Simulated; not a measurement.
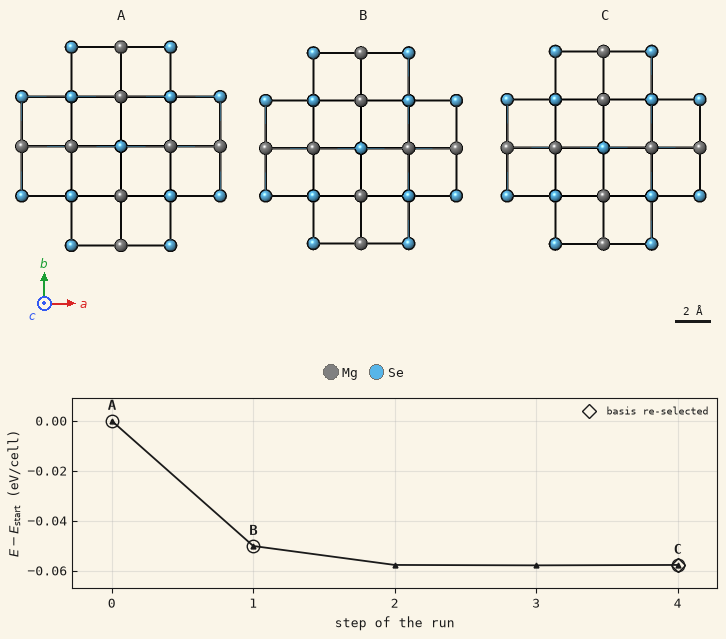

Frames of a relaxation of a crystal of MgSe (a generated structure, set up in Fm-3m), marked on the history of the run. The picture is a ball-and-stick view of the conventional cell (4 times the calculation's cell), seen along the c axis. Lengths and directions refer to the drawn axes.

Case: Br → Se, Na → Mg on all its sites, cell and atoms relaxed.

Level of theory: DFT PBE, scalar-relativistic, plane waves, PAW. Set-up: plane-wave cutoff 420 eV; k-point mesh 8 × 8 × 8; occupations gaussian; smearing width 0.02 eV; no spin polarisation; cell and atoms relaxed; force threshold 0.01 eV/Å; at most 60 steps.

Q: What happens along the run?

A: The atoms keep their places relative to the cell (all moves are under 0.005 Å). The volume changes by −8.4 %, with a = b = c 5.673 → 5.509 Å (−2.9 %). Near-neighbour distances that change, for instance: Mg–Se 2.836 → 2.754 Å. The space group stays Fm-3m (No. 225). The energy falls by 57.7 meV per cell of the calculation in 3 accepted moves (4 points after the start). All forces vanish by symmetry, so only the cell relaxes. The pressure goes from −4.46 to −0.01 GPa. The SCF was repeated once at an unchanged geometry on a basis and grid sized afresh for the cell, which shifted the energy by 0.2 meV per cell of the calculation at most. The run took 3.8 s on 1 thread of Intel(R) Xeon(R) 6975P-C (Granite Rapids), on a shared host, peak memory 0.35 GiB. Energy changes below include the shifts from bases selected anew. From step 0 to 1: volume −11.2 %, energy −50.1 meV per cell of the calculation. From step 1 to 4: volume +3.2 %, energy −7.6 meV per cell of the calculation.
